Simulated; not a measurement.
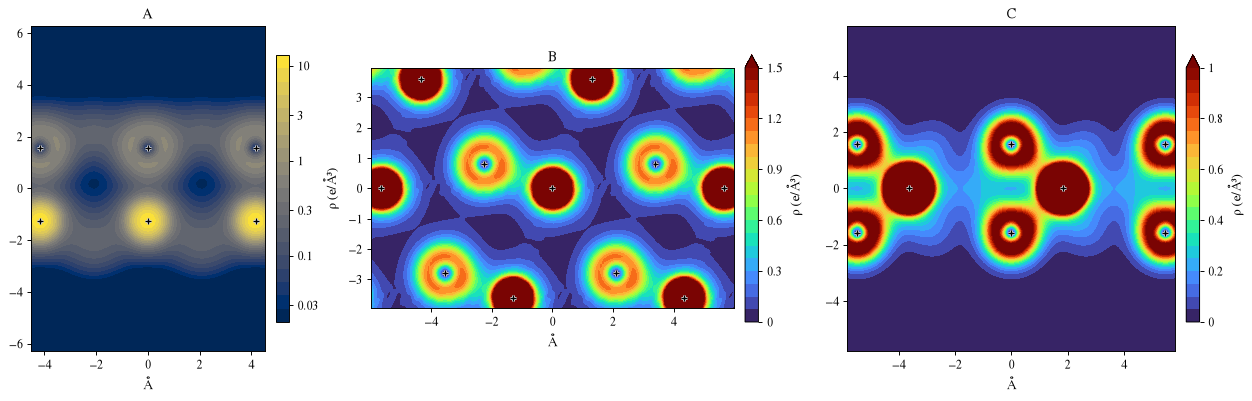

The valence charge density (pseudo) of 3 systems, each on a plane through atoms (crosses mark nuclei in the plane).

Method: DFT PBE+D3(BJ), scalar-relativistic, plane waves, PAW.

System 1: GeS, the (001) plane of the calculation cell. Space group Cmcm; a structure from a database of computed crystals, not necessarily the ambient phase.

```cif
data_structure
_symmetry_space_group_name_H-M 'P 1'
_symmetry_Int_Tables_number 1
_cell_length_a 5.6428
_cell_length_b 3.8318
_cell_length_c 11.4598
_cell_angle_alpha 90.000
_cell_angle_beta 90.000
_cell_angle_gamma 70.152
_cell_volume 233.07
loop_
_atom_site_label
_atom_site_type_symbol
_atom_site_fract_x
_atom_site_fract_y
_atom_site_fract_z
_atom_site_occupancy
Ge1 Ge 0.26177 0.86912 0.08333 1
Ge2 Ge 0.26177 0.86912 0.41667 1
Ge3 Ge 0.26177 0.86912 0.75000 1
Ge4 Ge 0.73823 0.13088 0.25000 1
Ge5 Ge 0.73823 0.13088 0.58333 1
Ge6 Ge 0.73823 0.13088 0.91667 1
S1 S 0.71101 0.64450 0.08333 1
S2 S 0.71101 0.64450 0.41667 1
S3 S 0.71101 0.64450 0.75000 1
S4 S 0.28899 0.35550 0.25000 1
S5 S 0.28899 0.35550 0.58333 1
S6 S 0.28899 0.35550 0.91667 1
```

System 2: InP (slab), the (100) plane of the calculation cell, a cut from vacuum to vacuum. Relaxed with some atoms held in place (force components of up to 0.4 eV/Å remain on those).

System 3: WS₂ (slab), the (110) plane of the calculation cell, a cut from vacuum to vacuum. 

**Match each panel to its system.**

Panel A is system 2, InP: the plane holds In and P. In–P (2.81 Å): the density is about 0.27 e/Å³ at the midpoint. Panel B is system 1, GeS: the plane holds Ge and S. Ge–S (2.38 Å): ρ is about 0.55 e/Å³ halfway. Panel C is system 3, WS₂: the plane holds S and W. W–S (2.41 Å): ρ at the midpoint is about 0.63 e/Å³.

Wall-clock times: PBE+D3(BJ) relaxation (16 atoms), 24 s on 4 threads; PBE+D3(BJ) single point (2 runs, 12 atoms), 21 to 28 s each on 2 threads. They ran on Arm Neoverse V1 or Arm Neoverse V2. Launch command of the longest: `dft run input.yaml --threads 2 --pin off --max-ram 5120MiB --backend cpu --events-out ev --progress --plain --runs-dir out`. This isn't a like-for-like benchmark. The hosts were shared, so the times are rough. The program was a development build.
